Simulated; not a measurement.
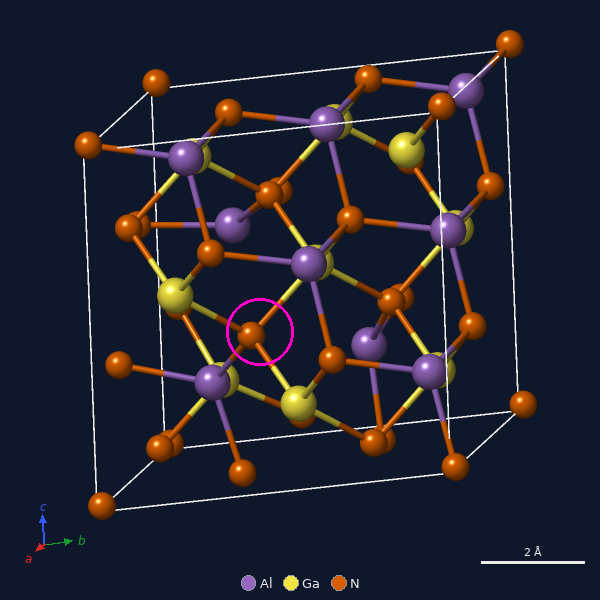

The crystal in a ball-and-stick representation, seen slightly off an axis. The outline marks the supercell. The host is AlGaN₂, in a cell of 36 sites, and the cell carries a charge of +2. A ring marks the defect's site.

> Spot the defect.

A nitrogen vacancy. Around the empty site lie three Al and one Ga at about 2.1 to 2.2 Å.

The calculation used an electronic-structure code, DFT PBE, scalar-relativistic, plane waves, PAW, with a cutoff energy of 420 eV, k-point mesh 2×2×2, Gaussian smearing of 0.01 eV, collinear spins.

> Does the defective cell carry a moment?

Yes, a net moment of 1.0 μB per cell in this solution.

The atoms were relaxed in the host's cell with DFT PBE, scalar-relativistic, plane waves, PAW.

Time and hardware: a run of the PBE relaxation behind this (35 atoms in its input) took 82 s on 4 threads of Arm Neoverse V2, with a peak memory of 1.4 GiB. The machine was shared with other jobs. The program was a development build.
